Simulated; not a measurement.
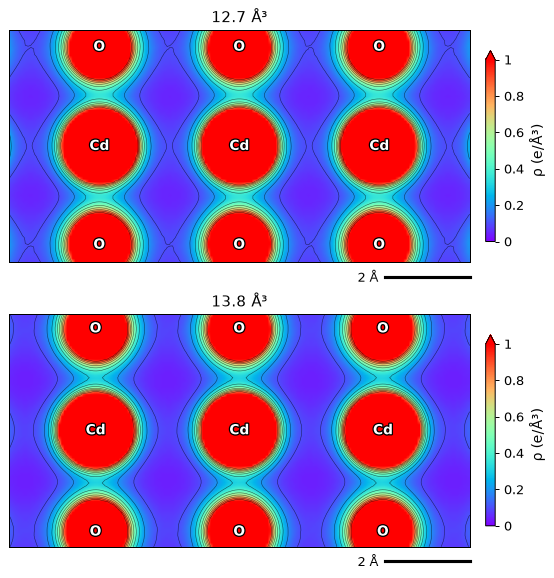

CdO. The valence charge density (pseudo) of cells scaled evenly to different volumes (given per atom above each panel), on the (11̄0) plane of each (indices in the axes of the cell below), at one length scale and on one colour scale.

All numbers below come from an electronic-structure code, Kohn-Sham DFT of a periodic cell, HSE03, built-in PAW.

The largest cell:

```
Cd O
1.0
     0.00000    2.39558    2.39558
     2.39558    0.00000    2.39558
     2.39558    2.39558    0.00000
Cd O
1 1
Direct
  0.00000 0.00000 0.00000
  0.50000 0.50000 0.50000
```

| volume (Å³/atom) | Cd–O contact in the plane (Å) | ρ at its midpoint (e/Å³) | pressure (GPa) | gap on the mesh (eV) | 
| --- | --- | --- | --- | --- |
| 12.71 | 2.334 | 0.366 | 4.0 | 0.91 | 
| 12.97 | 2.350 | ? | ? | ? | 
| 13.75 | 2.396 | 0.319 | −6.6 | 0.67 | 

What values belong in the row with question marks?

Over the known rows ln ρ falls by 2.22 per Å of Cd–O distance (the line through the two), which gives 0.353 e/Å³ at 2.350 Å; the calculation gives 0.353 e/Å³. For the pressure, a straight line in volume between the neighbouring rows gives 1.4 GPa; the calculation gives 0.9, lower because pressure rises ever faster on compression. For the gap on the mesh, a straight line in volume between the neighbouring rows gives 0.85 eV; the calculation gives 0.85.

Cost: 3 timed runs behind this (HSE03 single point; inputs of 2 atoms) needed 6.7 to 6.9 s of wall time each, on 2 threads of AMD EPYC 7B13 (Zen 3). Launch command: `dft run input.yaml --threads 2 --pin off --max-ram 5632MiB --backend cpu --events-out ev --progress --plain --runs-dir out`. The hosts were shared, so the times are rough. The program was a development build.
